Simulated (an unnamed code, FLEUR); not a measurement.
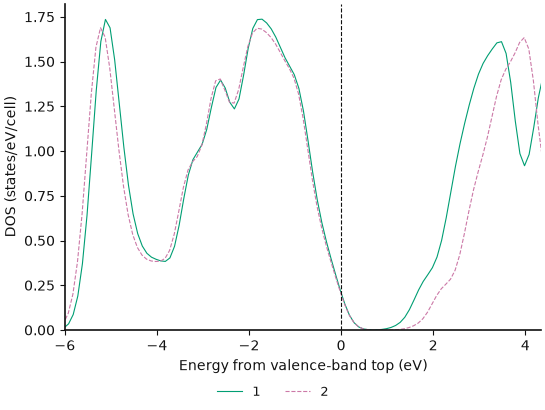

Total densities of states of zincblende AlAs, space group F-43m, 2 atoms in the primitive cell (cubic a = 5.661 Å), by two methods on the same cell. The DOS curves are built from the levels of the k mesh with Gaussians 0.55 eV wide, which also blur the band edges; ripples of that width can come from the mesh. Each is counted from its own valence-band top.

Which curve is which? The methods: LDA (unnamed code), SCAN (FLEUR).

1 is LDA (unnamed code); 2 is SCAN (FLEUR). LDA (unnamed code) gives a gap of 1.35 eV and SCAN (FLEUR) gives a gap of 1.75 eV.

Settings. LDA (unnamed code): unnamed-code PAW, no spin polarisation, no spin-orbit coupling, 8×8×8 k mesh, 420 eV cutoff, Fermi-Dirac smearing of 0.05 eV (unnamed code). SCAN (FLEUR): all-electron, no spin polarisation, no spin-orbit coupling, 8×8×8 k mesh, Fermi-Dirac smearing of 0.05 eV (FLEUR MaX-R8.1 (later development tree)).

Gaps are the smallest over all k points computed. The two runs differ in program as well. Spin-orbit coupling is left out, which matters for As. LDA, GGA and most meta-GGA functionals understate gaps. LDA (unnamed code): the PAW data sets were made with another functional. SCAN (FLEUR): the meta-GGA is that of a development version, with a GGA for the radial functions and cores and without core tails.

Wall time with 2 atoms in the input: LDA band structure in the unnamed code, 6.4 s on one thread of Intel Xeon at 2.3 GHz. Time covers all that its run computed. The hosts were shared with other jobs. The unnamed code was a development build.
